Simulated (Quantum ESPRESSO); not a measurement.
**NbRu: 7 runs along one coordinate**

System: NbRu (P4/mmm, 2 atoms in the cell).
Method: Kohn-Sham DFT of a periodic cell, LDA, GBRV 1.5 LDA, no spin polarisation (Quantum ESPRESSO 7.5).

The 7 runs differ only in the geometry, by an even scaling of the cell at fixed fractional positions. The structure derives from an entry of the Crystallography Open Database.

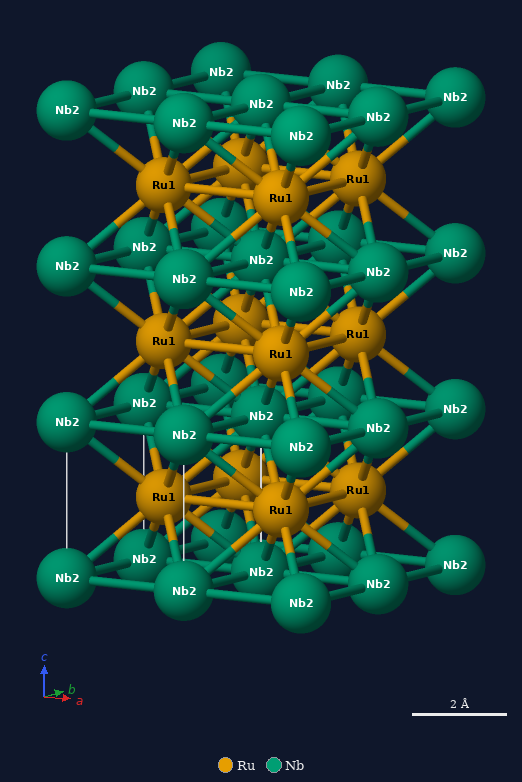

Figure 1. The structure of run 4 (ball-and-stick view of the cell of the calculation, repeated 2 × 2 × 3, seen at an oblique angle; atoms are numbered from 1 in the order of the input). An atom can appear more than once, as a periodic image.

## Input of run 4
```
&CONTROL
  calculation = 'scf'
  prefix = 'pwscf'
  outdir = './tmp'
  pseudo_dir = './pseudo'
  tstress = .true.
  disk_io = 'nowf'
/
&SYSTEM
  ibrav = 0
  nat = 2
  ntyp = 2
  ecutwfc = 45
  ecutrho = 360
  nbnd = 22
  occupations = 'smearing'
  smearing = 'fd'
  degauss = 0.00367493
/
&ELECTRONS
  conv_thr = 4d-10
  electron_maxstep = 120
  mixing_beta = 0.5
/
ATOMIC_SPECIES
Ru   101.0700 ru_lda_v1.2.uspp.F.UPF
Nb    92.9064 nb_lda_v1.uspp.F.UPF
CELL_PARAMETERS angstrom
   3.0000000000    0.0000000000    0.0000000000
   0.0000000000    3.0000000000    0.0000000000
   0.0000000000    0.0000000000    3.3800000000
ATOMIC_POSITIONS crystal
Ru     0.5000000000    0.5000000000    0.5000000000
Nb     0.0000000000    0.0000000000    0.0000000000
K_POINTS automatic
9 9 8 0 0 0
```

Command:
```bash
OMP_NUM_THREADS=1 mpirun -n 2 pw.x -nk 2 -in pw.in > pw.out
```

Run 2 differs from it as follows:
```diff
-   3.0000000000    0.0000000000    0.0000000000
-   0.0000000000    3.0000000000    0.0000000000
-   0.0000000000    0.0000000000    3.3800000000
+   2.9594544892    0.0000000000    0.0000000000
+   0.0000000000    2.9594544892    0.0000000000
+   0.0000000000    0.0000000000    3.3343187245
```

## Results, with one run withheld

| run | volume per atom (Å³) | free energy per atom, from the lowest run given (meV) | pressure (GPa) |
| --- | --- | --- | --- |
| 1 | 14.297 | 47.57 | 17.88 |
| 2 | 14.602 | ? | ? |
| 3 | 14.906 | 4.28 | 4.84 |
| 4 | 15.210 | 0.00 | −0.73 |
| 5 | 15.514 | 5.72 | −5.74 |
| 6 | 15.818 | 20.54 | −10.26 |
| 7 | 16.123 | 43.50 | −14.33 |

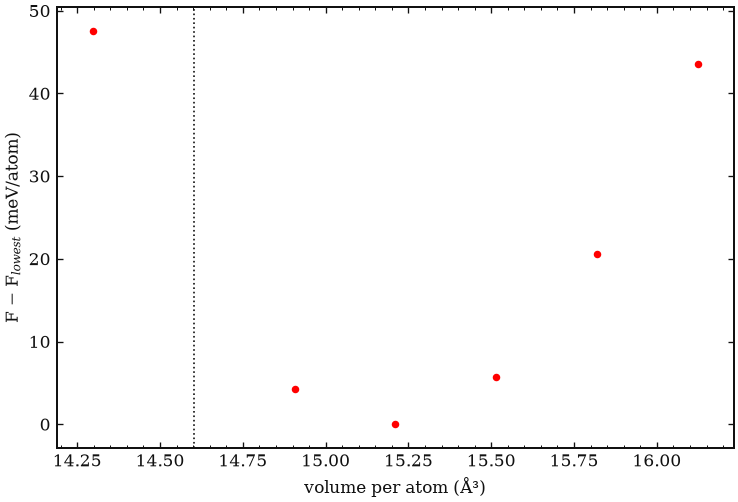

Figure 2. Free energy per atom of the runs given; the dotted line marks run 2.

Fit the runs given and predict run 2.

A cubic polynomial in V^(−2/3) (the Birch–Murnaghan form), fitted to the 6 runs given, misses them by at most 0.02 meV per atom. With x = V^(−2/3) − 0.16232 Å⁻², it reads F = 0.59493 − 1648.7 x + 1.0645e+06 x² + 7.5847e+05 x³ (meV per atom). At run 2 it gives 19.68 meV per atom, and the run itself gives 19.71. The slope of the fit gives a pressure −dF/dV of 11.26 GPa there, and the run prints 11.01 GPa. The two needn't agree exactly: the fit is approximate, and the printed stress carries an error of its own. The fit has its minimum at 15.183 Å³ per atom, where V d²F/dV² gives 266 GPa. Cell shape and fractional positions are held, so this is the stiffness under even scaling; the relaxed bulk modulus wasn't computed.

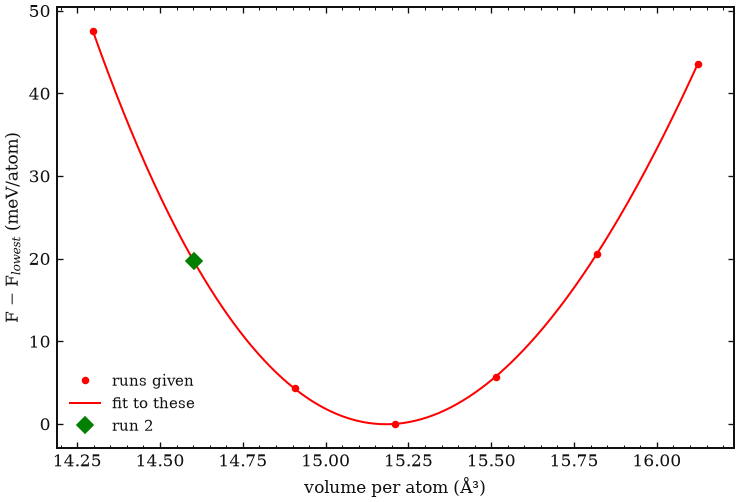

Figure 3. The fit and the withheld run.

## Some lines of the output (run 2)
```
[...]
     number of k points=    75  Fermi-Dirac smearing, width (Ry)=  0.0037
     total energy              =    -312.43224000 Ry
     total energy              =    -312.53232412 Ry
     total energy              =    -312.51941155 Ry
     total energy              =    -312.55367686 Ry
     total energy              =    -312.55375899 Ry
     total energy              =    -312.55376556 Ry
     total energy              =    -312.55376589 Ry
     total energy              =    -312.55376590 Ry
     the Fermi energy is    22.6859 ev
!    total energy              =    -312.55376590 Ry
     The total energy is F=E-TS. E is the sum of the following terms:
     Computing stress (Cartesian axis) and pressure
          total   stress  (Ry/bohr**3)                   (kbar)     P=      110.14
```

Notes on the run: negative rho.

Cost: 7 timed runs behind this (LDA single point; inputs of 2 atoms) needed 5.9 to 7 s of wall time each (median 6.4 s), on 2 MPI ranks of AMD EPYC 9R45 (Zen 5). The hosts were shared with other jobs.
